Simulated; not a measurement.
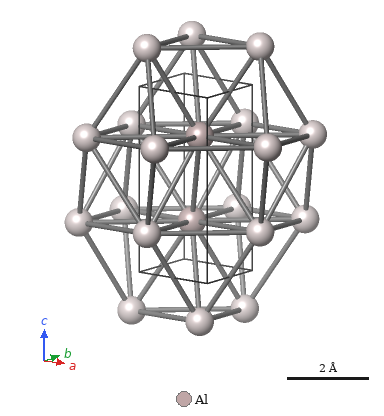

An orthographic ball-and-stick view of the structure, slightly off an axis. The conventional unit cell is outlined; an atom on or near a face, edge or corner is repeated at each equivalent position. Atoms of adjacent cells appear where they bond to atoms in the box, in fainter colours.

Al, space group P6_3/mmc (No. 194), a = 2.82 Å, b = 2.82 Å, c = 4.64 Å, α = 90.00°, β = 90.00°, γ = 120.00°.

Setup: DFT PBEsol, scalar-relativistic, plane waves, PAW; an energy cutoff of 420 eV, a 24×24×14 mesh of k-points, Gaussian smearing of 0.15 eV, no spin polarisation.

### Is the electronic structure metallic or gapped?

No gap: in this calculation bands cross the Fermi level.

### Under what pressure is the structure?

The computed pressure is 1.7 GPa (compressed: it would expand).

The starting point was a structure listed in the Materials Project. The cell was then strained or its atoms displaced on purpose. It went into a calculation with the program.

Cost: the PBEsol single point behind this (2 atoms in its input) needed 5.5 s of wall time on one thread of Arm Neoverse V2, with a peak memory of 0.38 GiB. The host was shared, and the program was a development build.
